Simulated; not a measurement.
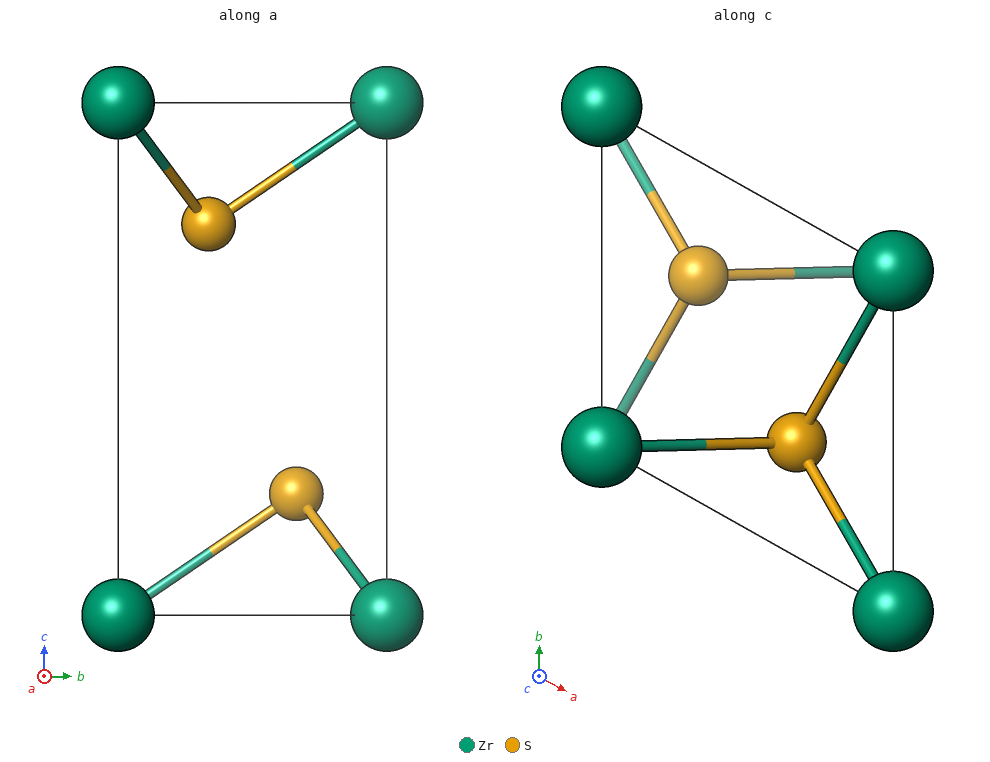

Shown here is a ball-and-stick view of the crystal, taken along the a axis and along the c axis. Thin lines show the unit cell, with boundary atoms drawn in all their periodic places.

ZrS2, a = 3.62 Å, b = 3.68 Å, c = 6.12 Å, α = 90.00°, β = 90.00°, γ = 119.38°.

Computational set-up: unnamed code, DFT r2SCAN, scalar-relativistic, plane waves, PAW, cutoff 500 eV, 12×12×6 k-mesh, Gaussian smearing of 0.02 eV, no spin polarisation.

Question: Predict the gap.

Answer: A semiconductor at this level, with a gap of 1.24 eV.

Question: State the hydrostatic pressure.

Answer: The computed pressure is 0.9 GPa (compressed: it would expand). The stress isn't hydrostatic: its largest component is 2.7 GPa in size.

The structure comes from a structure listed in the Materials Project. Later steps of the study changed the cell or its atoms. The program was used for an electronic-structure calculation on it.

Time and hardware: the run behind this (3 atoms in its input, 2 SCF iterations) needed 2.5 min of wall time on one thread of Intel Xeon at 2.5 GHz (Skylake/Cascade Lake), with a peak memory of 0.89 GiB. The host was shared, and the program was a development build.
